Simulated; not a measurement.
**What a change does: single-point calculation on SrTiO3**

System: SrTiO3 (Amm2, 5 atoms in the cell).
Method of run A: DFT PBE, scalar-relativistic, plane waves, PAW, no spin polarisation.

The structure derives from an entry of the Crystallography Open Database. Text and figures count atoms from 1; the logs count them from 0 in places.

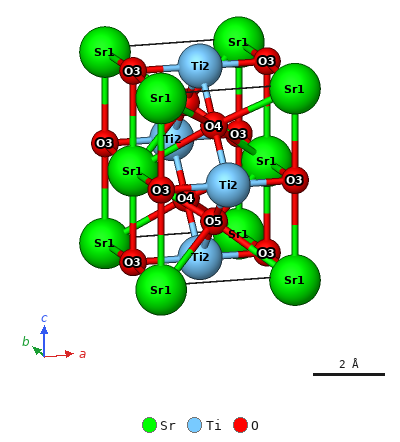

**Figure 1.** The structure (ball-and-stick view of the cell 2 times as large as that of the calculation, set on its symmetry axes, seen slightly off an axis; atoms are numbered from 1 in the order of the input).

**Input file, run A**
```yaml
crystal:
  lattice:
    - [3.9364035669, 0.0, 0.0]
    - [0.0, 3.9364035669, 0.0]
    - [0.0, 0.0, 3.9364035669]
  atoms:
    - { symbol: Sr, position: [0.0, -0.0224540869, -0.0224540869] }
    - { symbol: Ti, position: [0.5, 0.5, 0.5] }
    - { symbol: O, position: [0.0, 0.5, 0.5] }
    - { symbol: O, position: [0.5, 0.0, 0.5] }
    - { symbol: O, position: [0.5, 0.5, 0.0] }
basis:
  ecutwfc: 420
kpoints:
  mp_grid: { grid: [8, 8, 8] }
hamiltonian:
  xc: pbe
scf:
  occupations: { method: gaussian, width: 0.05 }
output:
  forces: true
  stress: true
  eigenvalues: true
```

Command:
```bash
dft run input.yaml --threads 1 --pin off --max-ram 2560MiB --backend cpu --events-out ev --progress --plain --runs-dir out
```

Hardware: 1 thread of Intel Xeon @ 2.50GHz (Skylake/Cascade Lake), 32 GiB of memory available, shared host.

**Output, shortened to warnings, some set-up lines, iterations and results (run A)**
```
Basis set: ecut = 420 eV, 1213 PW (Γ), exchange–correlation on 54×54×54 points (8 copies of the dense FFT grid, shifted against one another)
Symmetry: 4 space group operations
k-points: 105 of 512 (time reversal used)
Initial density: superposition of atomic densities (neutral atoms: chi_scale 0, normalization atom), corrected by the library's trained network
[...]
SCF iter   1: F=—  HF=-7754.459627 eV  |F-HF|=—  |Δ(HF+E_count)|=         —  Δρ=1.98e-3  dr2=1.57e-3  ethr=1.77e-3  ⟨swp⟩=7.3  Hψ=13780  notcnv=0
SCF iter   2: F=—  HF=-7754.462051 eV  |F-HF|=—  |Δ(HF+E_count)|=   2.42e-3  Δρ=9.14e-4  dr2=2.61e-4  ethr=3.93e-6  ⟨swp⟩=3.2  Hψ=5597  notcnv=0
SCF iter   3: F=—  HF=-7754.462174 eV  |F-HF|=—  |Δ(HF+E_count)|=   1.23e-4  Δρ=1.98e-4  dr2=2.22e-5  ethr=6.52e-7  ⟨swp⟩=2.5  Hψ=3637  notcnv=0
SCF iter   4: F=—  HF=-7754.461532 eV  |F-HF|=—  |Δ(HF+E_count)|=   6.42e-4  Δρ=6.47e-5  dr2=3.64e-6  ethr=5.56e-8  ⟨swp⟩=2.0  Hψ=4505  notcnv=0
SCF iter   5: F=—  HF=-7754.461532 eV  |F-HF|=—  |Δ(HF+E_count)|=   3.54e-7  Δρ=2.22e-5  dr2=4.97e-7  ethr=9.10e-9  ⟨swp⟩=2.0  Hψ=2726  notcnv=0  defer=1
SCF iter   6: F=-7754.461531 eV  HF=-7754.461531 eV  |F-HF|=2.38e-8  |Δ(HF+E_count)|=   7.27e-8  Δρ=6.25e-6  dr2=3.89e-8  ethr=2.50e-10  ⟨swp⟩=9.0  Hψ=12722  notcnv=0
SCF 1 converged in 6 iterations: F = -7754.461531 eV  dr2 = 3.89e-8
SCF converged after 6 iterations
Free energy (F): -7754.461531 eV
Harris-Foulkes:  -7754.461531 eV  (|F-HF|=2.38e-8)
Internal energy: -7754.461531 eV  (E = F + TS)
E sigma→0 (E₀):  -7754.461531 eV
Fermi energy:    10.566776 eV
--- Per-component energies (eV) ---
  E_band       = -218.419110
  E_kinetic    = 1045.989754
  E_local      = -2419.226009  (includes V_loc(G=0)·N_el)
  E_nonlocal   = 347.871927
  E_hartree    = 846.228099
  E_xc         = -496.012086
  E_vxc        = -571.620478  (∫ρ·V_xc dr)
  E_paw        = -4213.403443  (= ΣΔE_a)
  E_vpaw       = -313.894824  (= ΣTr[D̂ρ^β])
  E_aug_tail   = 0.007468  (compensation charges beyond the density's cutoff)
  E_ewald      = -2865.917241
  E_smearing   = -0.000000  (= −TS)
  E_closure    = -0.000000  (closes the sum)
  Σ components = -7754.461531   (vs F -7754.461531, Δ=0.00e0)
--- Forces (eV/Å), atoms counted from 1 ---
  atom   1  Sr     0.00000000     0.30030929     0.30030929
  atom   2  Ti     0.00000000    -0.25097911    -0.25097911
  atom   3  O      0.00000000     0.02295643     0.02295643
  atom   4  O      0.00000000    -0.10212496     0.02980445
  atom   5  O      0.00000000     0.02980445    -0.10212496
  max |Σ_I F_I| component: 3.39e-5 eV/Å
--- Stress (GPa, compression-positive) ---
        0.374835       0.000000       0.000000
        0.000000       0.341805       0.381172
        0.000000       0.381172       0.341805
  P = ⅓ Tr σ = 0.3528 GPa (3.528 kbar)
```

The input of run B differs as follows (lines with − go, lines with + come):
```diff
+  xc_grid: 3
+  convergence: { dr2_threshold: 1.0e-05 }
```

How does run B compare with run A?

The free energy of run B is 0.01 meV per atom lower, which comes mainly from the change of cutoff or grids; a solver setting shouldn't move a converged energy. The number of SCF iterations is the same.

**Output, shortened to warnings, some set-up lines, iterations and results (run B)**
```
Warning: scf.convergence.dr2_threshold = 1e-5 eV is looser than this run's default, which is 1e-7 eV or tighter. The error in the forces grows as the threshold's square root, so leave the key out unless less accurate forces are enough
Warning: output.stress: scf.convergence.dr2_threshold = 1e-5 eV is looser than the 5e-10 eV advised for a printed stress (1e-10 eV for each atom of the cell: 5). What an SCF threshold leaves in a stress goes as its square root, and in the free energy as the threshold itself, and one threshold admits the most on a small cell: of the crystals measured, under no hybrid functional and no lock of the …
Basis set: ecut = 420 eV, 1213 PW (Γ), exchange–correlation on 81×81×81 points (27 copies of the dense FFT grid, shifted against one another)
Symmetry: 4 space group operations
k-points: 105 of 512 (time reversal used)
Initial density: superposition of atomic densities (neutral atoms: chi_scale 0, normalization atom), corrected by the library's trained network
[...]
SCF iter   1: F=—  HF=-7754.459009 eV  |F-HF|=—  |Δ(HF+E_count)|=         —  Δρ=2.00e-3  dr2=1.60e-3  ethr=1.77e-3  ⟨swp⟩=7.3  Hψ=13780  notcnv=0
SCF iter   2: F=—  HF=-7754.461430 eV  |F-HF|=—  |Δ(HF+E_count)|=   2.42e-3  Δρ=9.25e-4  dr2=2.69e-4  ethr=4.01e-6  ⟨swp⟩=3.2  Hψ=5574  notcnv=0
SCF iter   3: F=—  HF=-7754.461558 eV  |F-HF|=—  |Δ(HF+E_count)|=   1.28e-4  Δρ=2.01e-4  dr2=2.31e-5  ethr=6.72e-7  ⟨swp⟩=2.6  Hψ=3634  notcnv=0
SCF iter   4: F=-7754.461559 eV  HF=-7754.461560 eV  |F-HF|=1.58e-6  |Δ(HF+E_count)|=   2.35e-6  Δρ=4.98e-5  dr2=2.40e-6  ethr=5.77e-8  ⟨swp⟩=2.5  Hψ=4164  notcnv=0  defer=1
SCF iter   5: F=-7754.461560 eV  HF=-7754.461560 eV  |F-HF|=2.87e-7  |Δ(HF+E_count)|=   2.56e-7  Δρ=1.91e-5  dr2=4.26e-7  ethr=6.00e-9  ⟨swp⟩=2.2  Hψ=3174  notcnv=0  defer=2
SCF iter   6: F=-7754.461560 eV  HF=-7754.461560 eV  |F-HF|=1.95e-8  |Δ(HF+E_count)|=   8.54e-8  Δρ=5.51e-6  dr2=3.24e-8  ethr=1.06e-9  ⟨swp⟩=5.9  Hψ=10152  notcnv=0
SCF 1 converged in 6 iterations: F = -7754.461560 eV  dr2 = 3.24e-8
SCF converged after 6 iterations
Free energy (F): -7754.461560 eV
Harris-Foulkes:  -7754.461560 eV  (|F-HF|=1.95e-8)
Internal energy: -7754.461560 eV  (E = F + TS)
E sigma→0 (E₀):  -7754.461560 eV
Fermi energy:    10.566796 eV
--- Per-component energies (eV) ---
  E_band       = -218.418759
  E_kinetic    = 1045.989558
  E_local      = -2419.225414  (includes V_loc(G=0)·N_el)
  E_nonlocal   = 347.871887
  E_hartree    = 846.227649
  E_xc         = -496.012098
  E_vxc        = -571.620404  (∫ρ·V_xc dr)
  E_paw        = -4213.403368  (= ΣΔE_a)
  E_vpaw       = -313.894668  (= ΣTr[D̂ρ^β])
  E_aug_tail   = 0.007468  (compensation charges beyond the density's cutoff)
  E_ewald      = -2865.917241
  E_smearing   = -0.000000  (= −TS)
  E_closure    = 0.000000  (closes the sum)
  Σ components = -7754.461560   (vs F -7754.461560, Δ=0.00e0)
--- Forces (eV/Å), atoms counted from 1 ---
  atom   1  Sr     0.00000000     0.30027254     0.30027254
  atom   2  Ti     0.00000000    -0.25096539    -0.25096539
  atom   3  O      0.00000000     0.02296244     0.02296244
  atom   4  O      0.00000000    -0.10212909     0.02981165
  atom   5  O      0.00000000     0.02981165    -0.10212909
  max |Σ_I F_I| component: 4.79e-5 eV/Å
--- Stress (GPa, compression-positive) ---
        0.374987       0.000000      -0.000000
        0.000000       0.341984       0.381191
        0.000000       0.381191       0.341984
  P = ⅓ Tr σ = 0.3530 GPa (3.530 kbar)
```

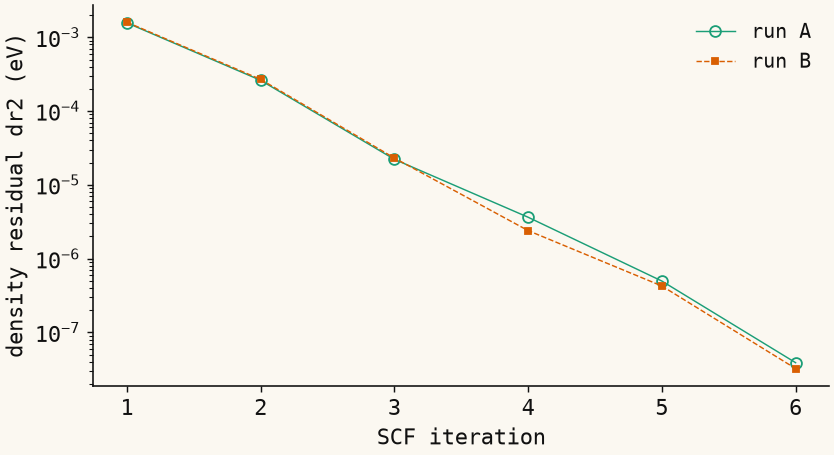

**Figure 2.** Convergence of the two runs: density residual dr2 against the SCF iteration. Run A takes 6 iterations in all, and run B takes 6.

**The two runs side by side**

| quantity | run A | run B |
| --- | --- | --- |
| outcome | converged | converged |
| free energy per atom (eV) | −1550.8923 | −1550.8923 |
| gap on the mesh (eV) | 1.84 | 1.84 |
| pressure (GPa) | 0.35 | 0.35 |
| largest force (eV/Å) | 0.425 | 0.425 |
| SCF iterations | 6 | 6 |
| irreducible k-points | 105 | 105 |
| plane waves at Γ | 1213 | 1213 |
| wall time (shared host) | 16 s | 15 s |

For run B: These settings are looser than, or depart from, a standard set-up, so the numbers are not reference values for this system. Warnings: the SCF threshold is loose for the printed forces; the SCF threshold is looser than advised for the printed stress.
